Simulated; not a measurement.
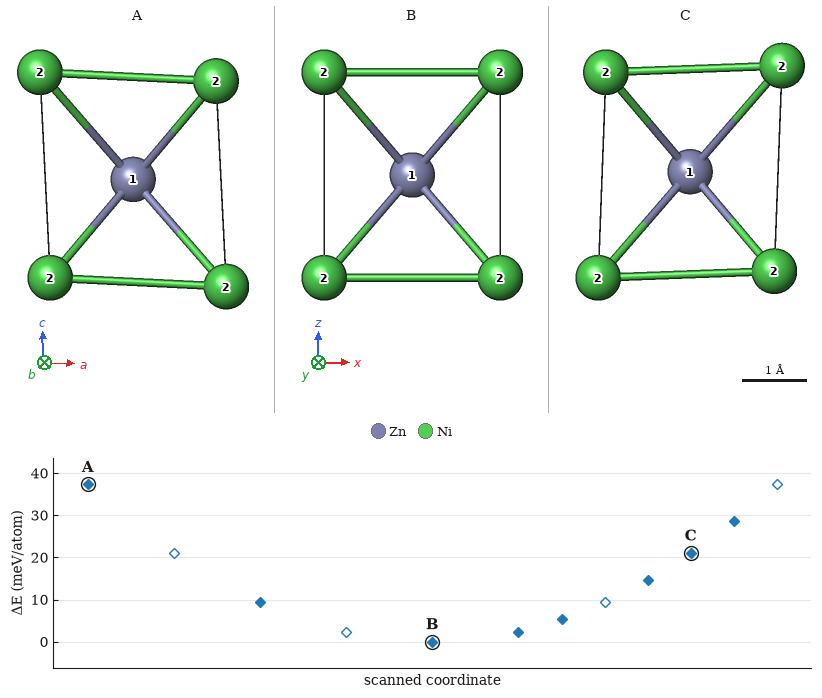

A scan of a crystal of ZnNi (P4/mmm) along one coordinate. x, y and z are the Cartesian axes of the input. Hollow markers are points alike by symmetry, not computed again. Style: ball-and-stick. Shown: the cell of the calculation, along the b axis.

All numbers below come from DFT r2SCAN, scalar-relativistic, plane waves, PAW. (plane-wave cutoff 500 eV; k-point mesh 18 × 18 × 14; occupations gaussian; smearing width 0.15 eV; no spin polarisation). Energies (free energies at the smearing named) are counted from the cell as listed in its source, which wasn't relaxed.

What is being scanned?

The cell is strained in shear in the xz plane, with the atoms kept at their fractional coordinates. In the frames the strain is −0.10 (A), 0.00 (B), 0.075 (C). The lowest computed point lies at the strain 0.00 (0.0 meV/atom). At the ends of the scan the energy is 37.3 meV/atom (−0.10) and 37.3 meV/atom (0.10). The unrelaxed reference is under a pressure of −7.9 GPa. The distortion takes the space group from P4/mmm to P2/m. At the strain −0.10 the cell of the drawing goes a 2.754 → 2.758 Å, c 3.214 → 3.218 Å, β 90.0° → 95.7°.

Limits of the set-up: an element that often carries a moment was run without spin polarisation.

Time and hardware: 8 of the runs behind this (r2SCAN single point; inputs of 2 atoms) took 39 s to 2.4 min of wall time each (median 1.9 min), on one thread of Arm Neoverse V1. Launch command: `dft run input.yaml --threads 1 --pin off --max-ram 2560MiB --backend cpu --events-out ev --progress --plain --runs-dir out`. The hosts were shared, so the times are rough. The program was a development build.
